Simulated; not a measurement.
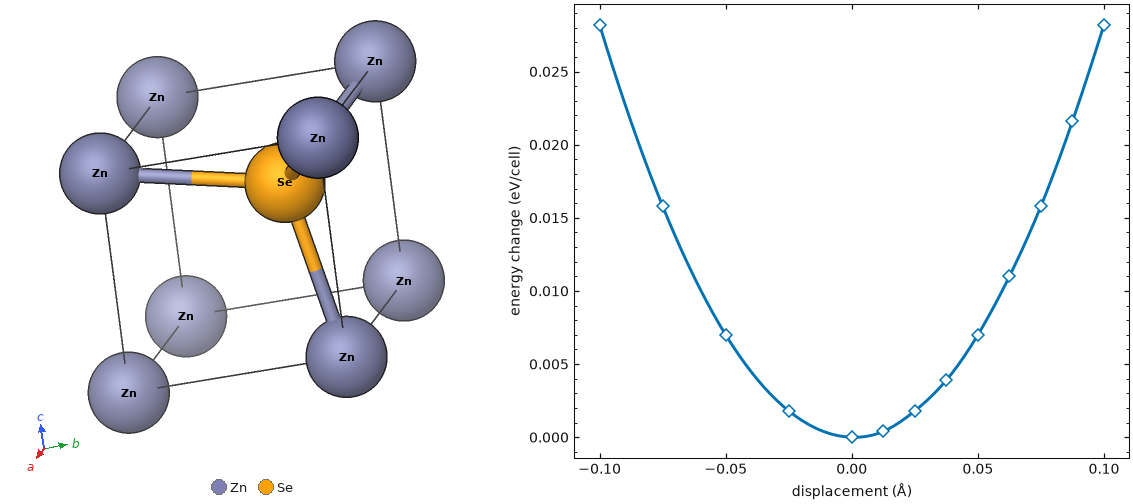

The plot gives the computed energy change against displacement for ZnSe, space group F-43m (No. 216). The cell is drawn beside the plot.

The given structure:
```
CELL_PARAMETERS angstrom
0.00000 2.83380 2.83380
2.83380 0.00000 2.83380
2.83380 2.83380 0.00000
ATOMIC_POSITIONS crystal
Zn 0.00000 0.00000 0.00000
Se 0.75000 0.75000 0.75000
```

How it was computed, with an electronic-structure code: all atoms of one element of a crystal moved along a line, all else fixed, by plane-wave density functional theory with PAW datasets, free energies less that of the undisturbed cell; scalar-relativistic. Level: PBE, no spin polarisation.

```
       setting                                        value
   wave cutoff                                       420 eV
        k mesh                                        8×8×8
   occupations                                     Gaussian
smearing width                                      0.05 eV
       k shift                       (0, 0, 0) (mesh steps)
         start                                     as given
 moved element                                           Zn
     direction  (0.7071, 0.7071, 0) (Cartesian unit vector)
```

The points at displacement −0.075, −0.025, 0.05 and 0.1 follow from computed ones by symmetry.

Where is the energy change lowest, and are there other minima?

The lowest computed point is at displacement 0.0000 Å (0.0000 eV/cell), in a single well.

What does the calculation give for the harmonic force constant k (E = k x²/2 near the start)?

5.61 eV/Å².

Note: reference crystal is not relaxed.

Run times: 9 of the runs behind this (PBE single point; inputs of 2 atoms) needed 3.1 to 4.6 s of wall time each (median 3.2 s), on one thread of AMD EPYC 9R45 (Zen 5) or Intel Xeon Platinum 8259CL (Skylake/Cascade Lake). Launch command: `dft run input.yaml --threads 1 --pin off --max-ram 2560MiB --backend cpu --events-out ev --progress --plain --runs-dir out`. The hosts were shared, so the times are rough. The program was a development build.
